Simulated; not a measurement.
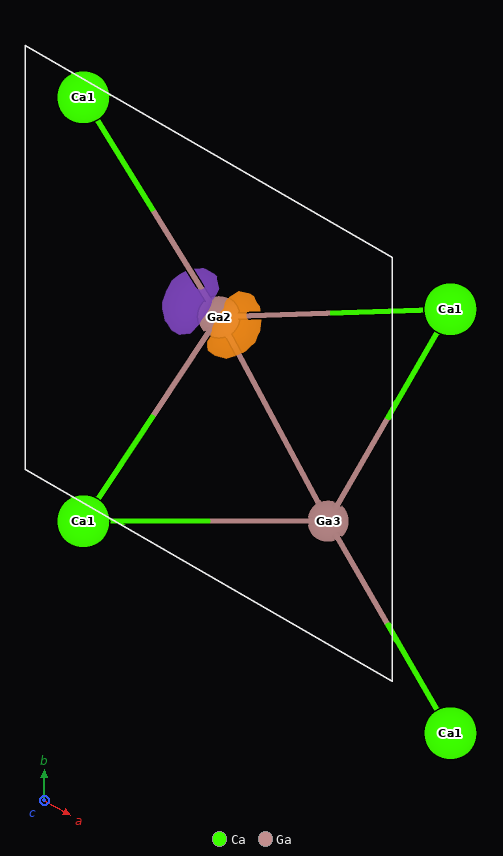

CaGa2: one atom of the 3-atom cell (and its periodic copies) was moved a little. Density after less density before, orange at +5 and purple at −5 e/Å³, seen along the c axis; cell a = 4.24 Å, b = 4.24 Å, c = 4.42 Å, α = 90.00°, β = 90.00°, γ = 120.00°. The lobes lie largely inside the PAW sphere, where the density is a smoothed one.

Space group P6/mmm. The cell comes from a database of computed structures, not from a measurement.

Theory: DFT PBE, scalar-relativistic, plane waves, PAW.

**Find the displaced atom and its direction.**

Ga2 moved towards the orange lobe, down and to the right in the picture. In the run the shift was 0.15 Å along [1 0 0] in the axes of the cell drawn.

**How much does the computed force on the atom change?**

The force on it changes by 1.29 eV/Å along the move, against it: a stiffness of about 8.6 eV/Å² for this sublattice shift.

Run times: 21 s (moved atom) and 6.6 s (base cell), on 2 threads of Intel(R) Xeon(R) 6975P-C (Granite Rapids) (shared host).
